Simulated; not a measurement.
```
CELL_PARAMETERS angstrom
3.82016 0.00000 0.00000
0.00000 3.82016 0.00000
0.00000 0.00000 22.22608
ATOMIC_POSITIONS crystal
Sn 0.75000 0.25000 0.20246
O 0.25000 0.25000 0.25562
O 0.75000 0.75000 0.25562
Sn 0.25000 0.75000 0.30878
Sn 0.50000 0.25000 0.49775
O 0.00000 0.25000 0.55091
O 0.50000 0.75000 0.55091
Sn 0.00000 0.75000 0.60407
```

PAW files of the earlier set (soft_1).

Method: DFT PBE+D3(BJ), scalar-relativistic, plane waves, PAW.

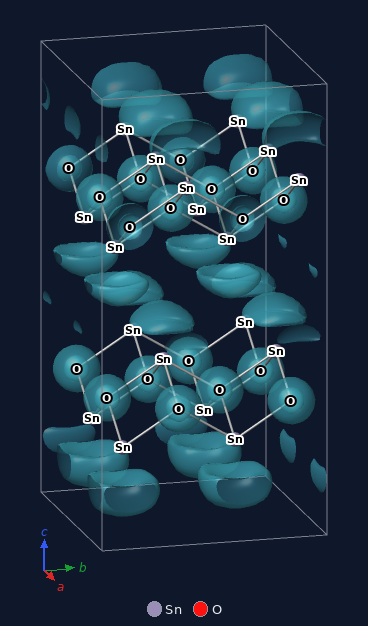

SnO (slab). Isosurface of the ELF at 0.75 (cyan), seen slightly off an axis. Core shells and regions of very low density are left out. Sticks mark near contacts.

In a PAW calculation such maps are meaningful between the atoms, not at the nuclei.

Question: What do the ELF domains correspond to?

Answer: The surface consists of four lobes on Sn, pointing away from the bonds (lone pairs) and four regions wrapped around O (the valence shell of each), counted in one cell of 8 atoms. Counts are for one cell; the picture repeats the cell along the surface.

Values along the shortest contacts:
Sn–O (2.25 Å): the ELF peaks at about 0.85 in the valence shell of O, 0.6 Å from its nucleus, and is about 0.20 at the midpoint (no localised pair shows between them).

Question: Does the calculation make it a metal, or give it a gap?

Answer: It is gapped, with a Kohn–Sham gap of 2.6 eV on the k-point mesh (the band edges may lie off the mesh, which would make the gap smaller).

Time and hardware: a run of the PBE+D3(BJ) single point behind this (8 atoms in its input) needed 13 s of wall time on 2 threads of AMD EPYC 7R43 (Zen 3), with a peak memory of 0.63 GiB. Launch command: `dft run input.yaml --threads 2 --pin off --max-ram 6144MiB --backend cpu --events-out ev --progress --plain --runs-dir out`. The host was shared, and the program was a development build.
